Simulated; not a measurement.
# Calculations on Ti

Part 1: Relaxation

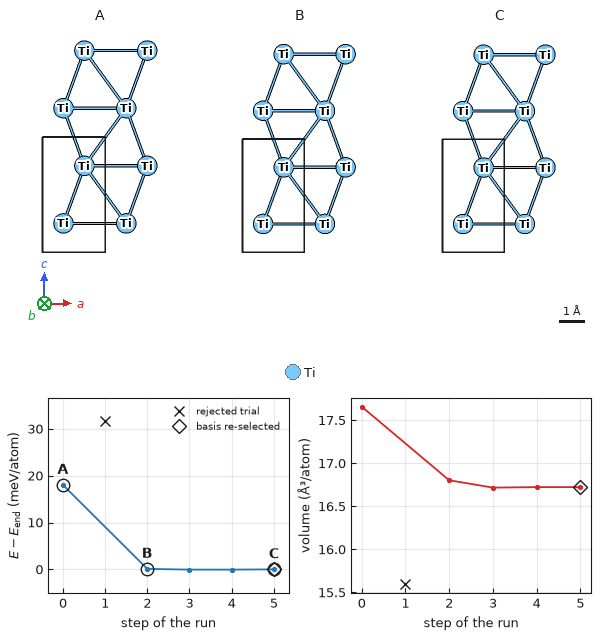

Frames of a relaxation of a crystal of Ti (set up in P6_3/mmc), marked on the history of the run. A ball-and-stick model of the cell of the calculation, repeated 2 × 1 × 2 with one cell outlined, seen along the b axis.

Computed with DFT PBEsol, scalar-relativistic, plane waves, PAW. (plane-wave cutoff 420 eV; k-point mesh 18 × 18 × 10; occupations gaussian; smearing width 0.1 eV; no spin polarisation; cell and atoms relaxed; force threshold 0.005 eV/Å; at most 80 steps)

> Describe the path.

The atoms keep their places relative to the cell (all moves are under 0.005 Å). The drawn cell changes as follows: a = b 2.950 → 2.900 Å (−1.7 %), c 4.686 → 4.591 Å (−2.0 %); the volume changes by −5.3 %. Near-neighbour distances that change, for instance: Ti–Ti 2.897 → 2.841 Å, Ti–Ti 2.950 → 2.900 Å. The space group stays P6_3/mmc (No. 194). The energy falls by 18.0 meV per atom in 3 accepted moves (5 points after the start). All forces vanish by symmetry, so only the cell relaxes. The pressure goes from −5.91 to 0.01 GPa. The line search rejected the trial step at point 1 of the run, counted from 0. The SCF was repeated once at an unchanged geometry on a basis and grid sized afresh for the cell, which shifted the energy by 0.1 meV per atom at most. The run took 27 s on 1 thread of Intel(R) Xeon(R) Platinum 8488C (Sapphire Rapids), with other jobs on the host, peak memory 0.48 GiB. From step 0 to 2: volume −4.8 %, energy −17.9 meV per atom. From step 2 to 5: volume −0.5 %, energy −0.1 meV per atom.

Part 2: Relaxation

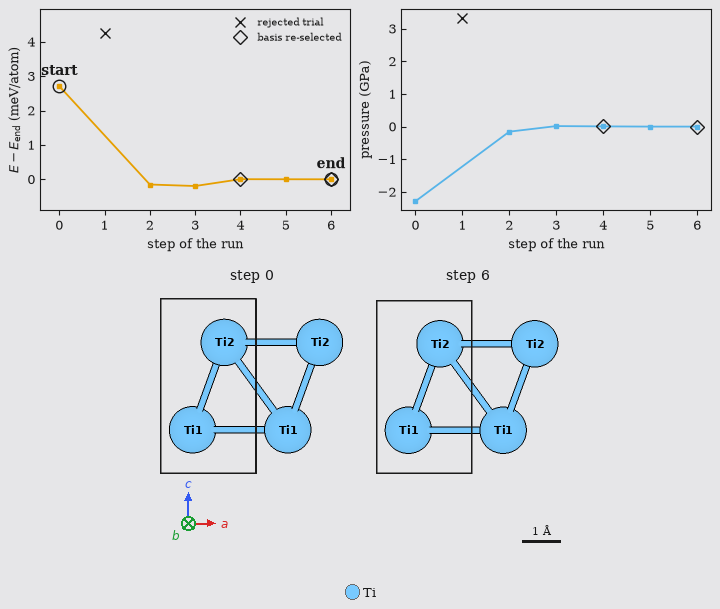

First and last geometry of a relaxation of crystalline Ti (set up in P6_3/mmc), with the history of the run. A ball-and-stick model of the cell of the calculation, repeated 2 × 1 × 1 with one cell outlined, seen along the b axis.

The calculation used an electronic-structure code, DFT r2SCAN, scalar-relativistic, plane waves, PAW. Set-up: plane-wave cutoff 500 eV; k-point mesh 18 × 18 × 10; occupations gaussian; smearing width 0.1 eV; no spin polarisation; cell and atoms relaxed; force threshold 0.005 eV/Å; at most 80 steps.

> Read the history and describe the run.

It converged. The atoms keep their places relative to the cell (all moves are under 0.005 Å). The volume changes by −2.0 %, with a = b 2.950 → 2.936 Å (−0.5 %), c 4.686 → 4.636 Å (−1.1 %). Near-neighbour distances that change, for instance: Ti1–Ti2 2.897 → 2.872 Å, Ti1–Ti1 2.950 → 2.936 Å. The space group stays P6_3/mmc (No. 194). Over 3 accepted moves (6 points after the start) the energy falls by 2.7 meV per atom. All forces vanish by symmetry, so only the cell relaxes. Pressure: −2.29 GPa at the start and 0.00 GPa at the end. The line search rejected the trial step at point 1 of the run, counted from 0. At 2 points the geometry stayed and the basis and grid were re-selected for the new cell (energy shift of 0.2 meV per atom at most each time).

```json
{"step": "0", "E − E(0), meV/atom": "0.00", "pressure, GPa": "-2.29", "volume, Å³/atom": "17.658", "note": ""}
{"step": "1", "E − E(0), meV/atom": "1.54", "pressure, GPa": "3.33", "volume, Å³/atom": "16.843", "note": "rejected"}
{"step": "2", "E − E(0), meV/atom": "-2.86", "pressure, GPa": "-0.16", "volume, Å³/atom": "17.328", "note": ""}
{"step": "3", "E − E(0), meV/atom": "-2.91", "pressure, GPa": "0.02", "volume, Å³/atom": "17.302", "note": ""}
{"step": "4", "E − E(0), meV/atom": "-2.71", "pressure, GPa": "0.01", "volume, Å³/atom": "17.302", "note": "same geometry, new basis"}
{"step": "5", "E − E(0), meV/atom": "-2.71", "pressure, GPa": "0.00", "volume, Å³/atom": "17.303", "note": ""}
{"step": "6", "E − E(0), meV/atom": "-2.71", "pressure, GPa": "0.00", "volume, Å³/atom": "17.303", "note": "same geometry, new basis"}
```

Part 3: A change

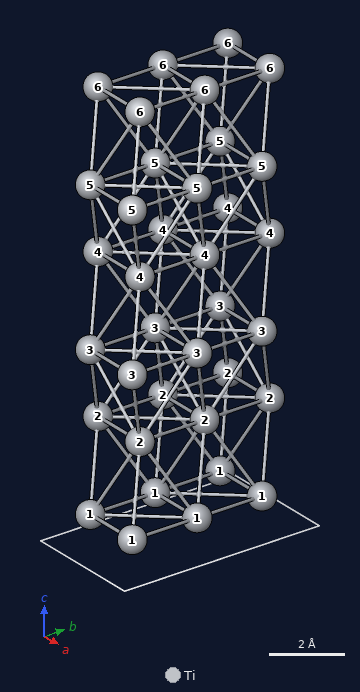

Reference structure: a (0 0 1) slab of Ti as cut from the relaxed bulk. The picture is a ball-and-stick view of the 2 × 3 repeat of the cell, outlined in the plane, without the vacuum, seen slightly off an axis.

The calculation used an electronic-structure code, DFT PBEsol, scalar-relativistic, plane waves, PAW. (plane-wave cutoff 420 eV; occupations gaussian; smearing width 0.1 eV; no spin polarisation) The k-mesh is chosen for each cell (12×12×8, 12×12×1).

The variant: The atoms of the slab are relaxed at the bulk's in-plane cell.

What does the calculation give for the changed structure?

The surface energy (mean of the two faces) falls from 2.29 to 2.17 J/m². The top spacing, between the Ti and Ti planes, goes from 2.30 to 2.14 Å (−6.9 %), the bottom one (Ti to Ti) from 2.30 to 2.14 Å (−6.9 %). The lattice vectors keep their values. The largest moves relative to the layer's centre, 0.11 Å, are those of Ti1 and Ti6. Ti6 goes along the normal (−c). Near-neighbour distances before and after: Ti–Ti 2.841 → 2.715 to 2.892 Å.

The changed structure in the same view:

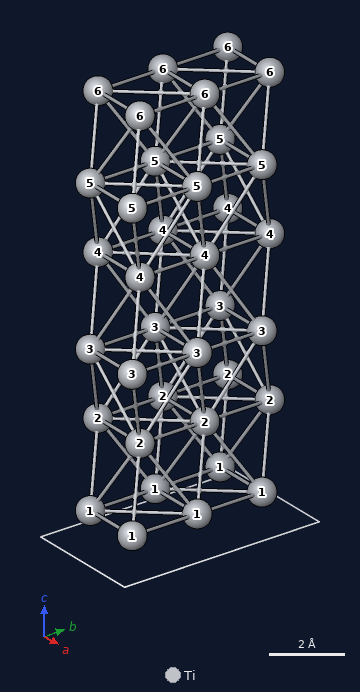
